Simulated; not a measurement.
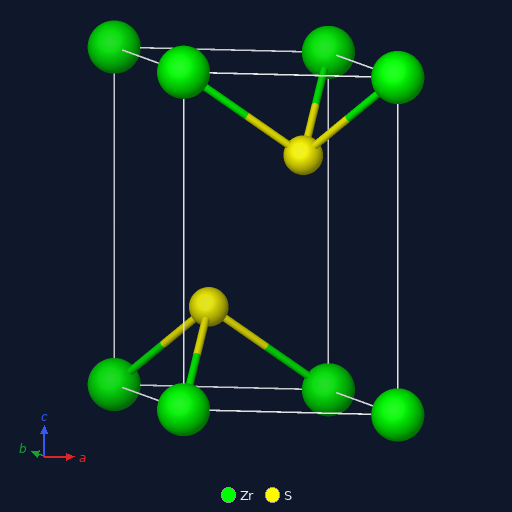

System: ZrS₂, space group P-3m1 (No. 164). The picture shows the conventional cell.

Structure:
```cif
data_structure
_symmetry_space_group_name_H-M 'P 1'
_symmetry_Int_Tables_number 1
_cell_length_a 3.6170
_cell_length_b 3.6170
_cell_length_c 5.6255
_cell_angle_alpha 90.000
_cell_angle_beta 90.000
_cell_angle_gamma 120.000
_cell_volume 63.74
loop_
_atom_site_label
_atom_site_type_symbol
_atom_site_fract_x
_atom_site_fract_y
_atom_site_fract_z
_atom_site_occupancy
Zr1 Zr 0.00000 0.00000 0.00000 1
S1 S 0.33333 0.66667 0.26024 1
S2 S 0.66667 0.33333 0.73976 1
```

Method: infrared-active and silent optical phonons at the zone centre of an insulator with atoms at rest in the given cell, intensity summed over the level, zero macroscopic field, imaginary frequencies are negative; PAW. Level: PBE with D3(BJ), no spin polarisation.

wave cutoff 420 eV; k mesh 12×12×6; occupations fixed; pressure 1 GPa.

Describe the result: the infrared spectrum of the zone-centre phonons.

The strongest infrared line is at 161.9 cm⁻¹, and no other reaches 6 % of it.

```tsv
frequency (cm⁻¹)	degeneracy	infrared ((D/Å)²/amu)
161.9	2	58.9
252.4	2	0
327.1	1	3
327.3	1	0
```

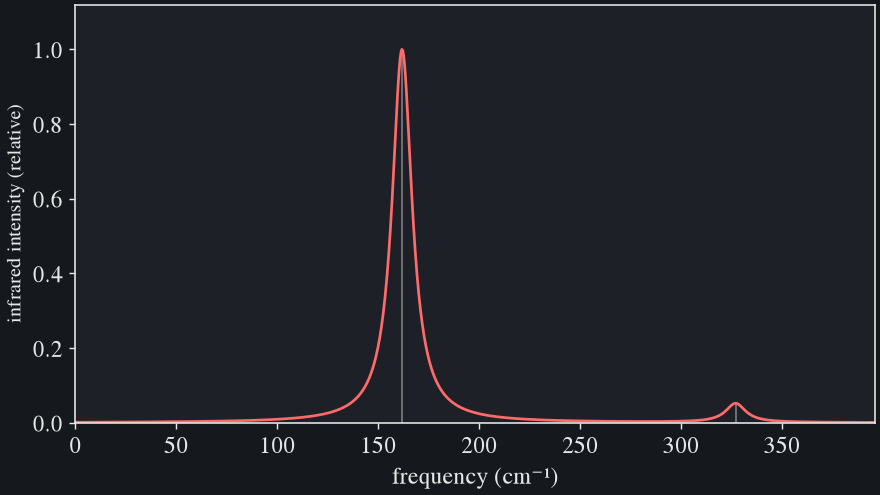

Lines are broadened by Lorentzians of 12 cm⁻¹ full width; the spectrum is scaled to its strongest line. These are zero-field (TO) frequencies; inactive modes don't show.

Caveats: a crossing between the sampled k points may be missed.

The PBE+D3(BJ) phonon run behind this took 4.9 min (wall time) on one thread of Intel Xeon Platinum 8259CL (Skylake/Cascade Lake), with a peak memory of 1.4 GiB. The command was `dft run input.yaml --threads 1 --pin off --max-ram 3072MiB --backend cpu --events-out ev --progress --plain --runs-dir out`. The host was shared with other jobs. The program was a development build.
